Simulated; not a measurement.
## Run report: GaBi, single-point calculation

System: GaBi (F-43m, 2 atoms in the cell).
Method: DFT PBE, scalar-relativistic, plane waves, PAW.

The structure derives from a Materials Project entry. It belongs to a series of runs on one base structure; here: input drawn at random.

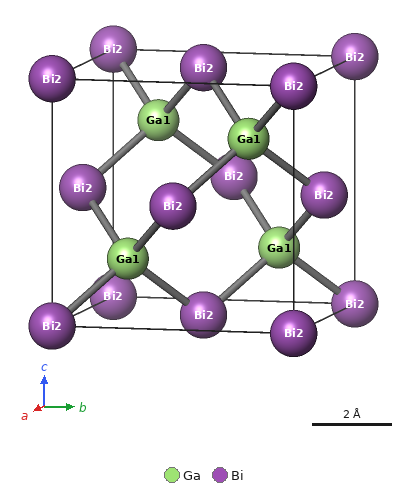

The structure as given in the input (ball-and-stick view of the cell 4 times as large as that of the calculation, set on its symmetry axes, seen slightly off an axis; atoms are numbered from 1 in the order of the input).

## Input file
```yaml
crystal:
  lattice:
    - [0.0, 3.18266425, 3.18266425]
    - [3.18266425, 0.0, 3.18266425]
    - [3.18266425, 3.18266425, 0.0]
  atoms:
    - { symbol: Ga, position: [0.25, 0.25, 0.25] }
    - { symbol: Bi, position: [0.0, 0.0, 0.0] }
basis:
  ecutwfc: 420
kpoints:
  mp_grid: { grid: [4, 4, 4] }
hamiltonian:
  xc: pbe
scf:
  occupations: { method: explicit }
  max_iter: 85
output:
  forces: true
  stress: true
  eigenvalues: true
```

Run on 1 CPU thread, shared host.

Command:
```bash
dft run input.yaml --threads 1 --pin off --max-ram 1331MiB --backend cpu --events-out ev --progress --plain --runs-dir out
```

## Output
```
Error: invalid value for `scf.occupations.values`: required for method: explicit
```

## Outcome

| quantity | value |
| --- | --- |
| outcome | refused by the program |
| space group (tolerance 0.01 Å) | F-43m (216) |

The program refused the input: “invalid value for `scf.occupations.values`: required for method: explicit”

Run time: the PBE single point behind this (2 atoms in its input) lasted 0.03 s of wall time on one thread (processor not recorded). The program was a development build.
